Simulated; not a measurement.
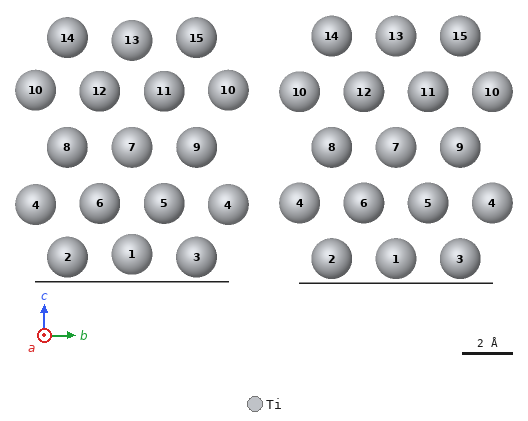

Two geometries of a slab of composition Ti (cut from the P6/mmm phase), drawn at one scale. One is the start of a relaxation, the other its converged end. A spheres-only model of the 3 × 1 repeat of the cell, outlined in the plane, without the vacuum (origin shifted), seen along the a axis.

Level of theory: DFT PBEsol, scalar-relativistic, plane waves, PAW. Settings: plane-wave cutoff 420 eV; k-point mesh 12 × 5 × 1; occupations gaussian; smearing width 0.1 eV; no spin polarisation; dipole correction; atoms relaxed in a fixed cell; force threshold 0.02 eV/Å; at most 60 steps.

Which geometry has the lower energy?

Answer. The left one is the relaxed one. Case: (1 1 0) slab, atoms relaxed. The slab is the (1 1 0) face of Ti. The largest moves, 0.18 Å, are those of Ti1 and Ti13. Ti13 goes along the normal (−c). The cell stays as it was. Near-neighbour distances that change, for instance: Ti11–Ti13 2.959 → 2.815 Å, Ti10–Ti14 2.959 → 2.860 Å, Ti11–Ti15 2.607 → 2.541 Å, Ti4–Ti8 2.959 → 2.999 Å. After 3 accepted moves (4 points after the start) the energy has fallen by 0.201 eV per cell of the calculation. Largest force component: 0.52 eV/Å at the start, 0.0041 eV/Å at the end. The line search rejected the trial step at point 3 of the run, counted from 0. Cost: 9.3 min on 2 threads of Intel(R) Xeon(R) Processor @ 2.50GHz (Skylake/Cascade Lake), with other jobs on the host, peak memory 1.5 GiB.
